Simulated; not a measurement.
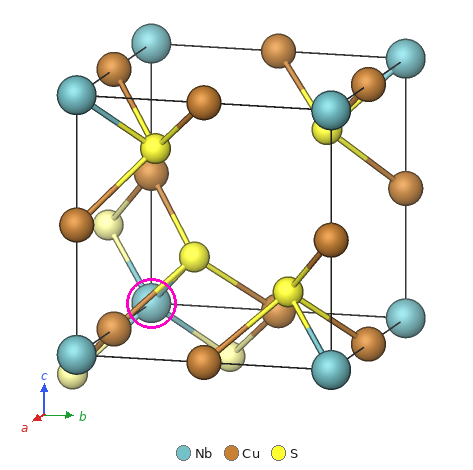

Ball-and-stick model, viewed slightly off an axis. The edges of the conventional unit cell are marked. The neighbours of the ringed atom that lie outside the box are added in fainter colours.

Pairs joined by sticks: Cu–S up to 3.01 Å, Nb–S up to 2.92 Å (cut-off distances).

**What is the formula unit?**

NbCu3S4. The cell holds 1 Nb, 3 Cu, 4 S, counting shared atoms by their share.

**What element is marked by the ring, and how is it coordinated?**

It is the only niobium atom in the cell, bonded to four S in a tetrahedral arrangement.

**What kind of lattice is this?**

Primitive cubic.

**Determine the space group.**

P-43m (No. 215), with Nb on 1a, Cu on 3d and S on 4e.

**In how many dimensions do the bonds extend?**

The bonds build a three-dimensional framework.

The model was built from a structure based on an entry of the Crystallography Open Database. The cell was then strained or its atoms displaced on purpose. The atoms were relaxed in a fixed cell with DFT PBE, scalar-relativistic, plane waves, PAW.

Timing: the PBE relaxation behind this (8 atoms in its input) took 35 s on 2 threads of Arm Neoverse V1. The command was `dft run input.yaml --threads 2 --pin off --max-ram 5120MiB --backend cpu --events-out ev --progress --plain --runs-dir out`. The host was shared, so the time is rough. The program was a development build.
